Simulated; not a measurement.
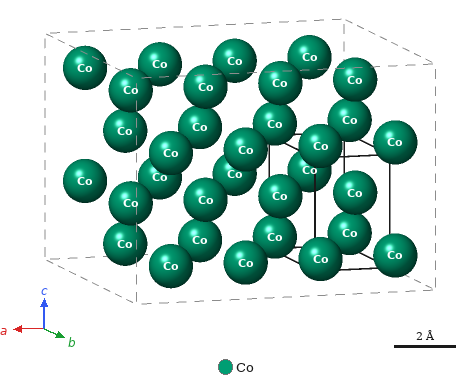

Shown here is a spheres-only view of the crystal, taken from a general direction. The structure is repeated 4×2×2 times; solid lines mark one simulation cell.

This input was run:
```yaml
crystal:
  lattice:
    - [2.4810167162, 0.0, 0.0]
    - [-1.2405083581, 2.1486235034, 0.0]
    - [0.0, 0.0, 4.0092896855]
  atoms:
    - { symbol: Co, position: [0.3333333333, 0.6666666667, 0.25], spin: 1.8 }
    - { symbol: Co, position: [0.6666666667, 0.3333333333, 0.75], spin: 1.8 }
basis:
  ecutwfc: 420
kpoints:
  mp_grid: { grid: [24, 24, 14] }
hamiltonian:
  xc: pbesol
scf:
  occupations: { method: gaussian, width: 0.1 }
output:
  forces: true
  stress: true
  eigenvalues: true
  populations: true
magnetization:
  spin_polarized: true
```
Run as:
```sh
dft run input.yaml --threads 1 --pin off --max-ram 2560MiB --backend cpu --events-out ev --progress --plain --runs-dir out
```

Run with DFT PBEsol, scalar-relativistic, plane waves, PAW and these settings: a kinetic-energy cutoff of 420 eV, a 24×24×14 k-point grid, Gaussian smearing of 0.1 eV, collinear spins.

Metal or not?

No gap: in this calculation bands cross the Fermi level.

Under what pressure is the structure?

The computed pressure is -6.7 GPa (stretched: it would shrink).

Does the cell carry magnetic moments?

Yes: the net moment is 3.2 μB and the absolute magnetisation 3.5 μB for the cell drawn.

Starting structure: a structure listed in the Materials Project. Later steps of the study changed the cell or its atoms. It went into a calculation with the program.

At this level of theory the cell isn't at rest (stretched, at -7 GPa), so its distances can differ from those at equilibrium, the more so the softer the solid, and its magnetic state may change on relaxation.

The PBEsol single point behind this (2 atoms in its input) took 29 s (wall time) on one thread of Arm Neoverse V2, with a peak memory of 0.61 GiB. The host was shared, so the time is rough. The program was a development build.
